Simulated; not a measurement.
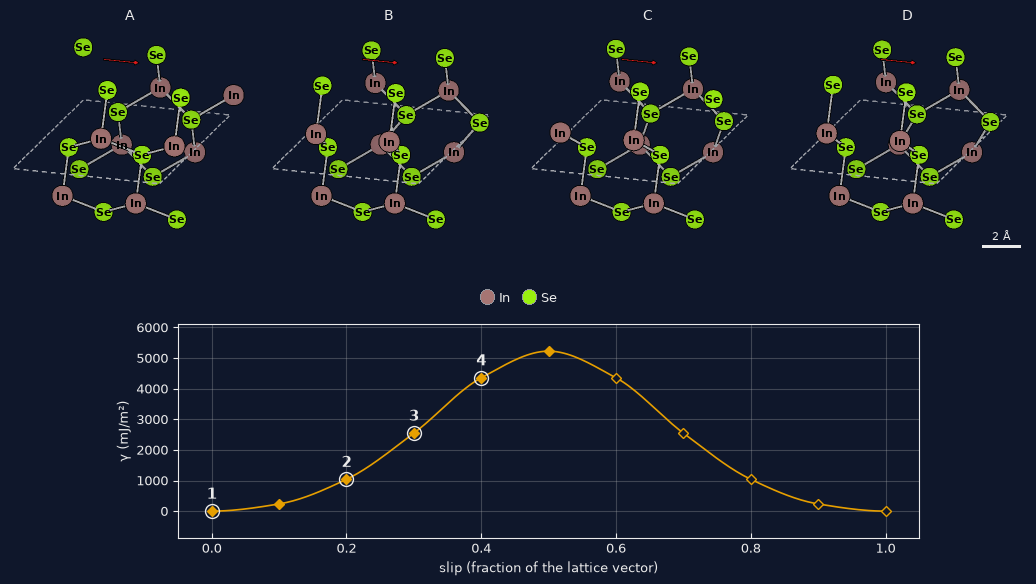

Crystalline InSe (R3m): the crystal above a cut along the (0 1 −1) plane of the conventional cell (between a plane of Se below and one of Se above, 0.74 Å apart) is slid rigidly by fractions of an in-plane lattice vector 4.00 Å long (a generalised stacking fault). One cut stands in each cell, which starts 10.3 Å high; nothing is relaxed, and the dashed outline marks the cut, the arrow on top the direction of slip. The frames are shuffled; the numbered points of the plot belong to them. Hollow markers are points alike by symmetry, not computed again. Style: ball-and-stick. Shown: the layers on both sides of the cut, obliquely from above.

Computed with DFT PBEsol, scalar-relativistic, plane waves, PAW. Set-up: plane-wave cutoff 420 eV; k-point mesh 9 × 4 × 4; occupations gaussian; smearing width 0.03 eV; no spin polarisation. Energies (free energies at the smearing named) are counted from the cell as listed in its source, which wasn't relaxed.

### Which frame belongs to which numbered point?

Point 1 is frame A (the slip 0.00, 0 mJ/m²); 2 is frame C (the slip 0.20, 1040 mJ/m²); 3 is frame D (the slip 0.30, 2548 mJ/m²); 4 is frame B (the slip 0.40, 4355 mJ/m²). The curve starts and ends at zero, since a full lattice vector restores the crystal. Its highest computed point is 5226 mJ/m² at slip 0.50, which the unstable stacking-fault energy of this rigid path equals or slightly exceeds. No local minimum shows among the points, so there is no metastable fault on this line. The path is symmetric about half-way. Relaxation across the fault would lower the values.

Cost: 6 of the runs behind this (PBEsol single point; inputs of 12 atoms) took 72 s to 1.8 min of wall time each (median 85 s), on 2 threads of Intel Xeon 6975P-C (Granite Rapids). Launch command: `dft run input.yaml --threads 2 --pin off --max-ram 5120MiB --backend cpu --events-out ev --progress --plain --runs-dir out`. The hosts were shared with other jobs. The program was a development build.
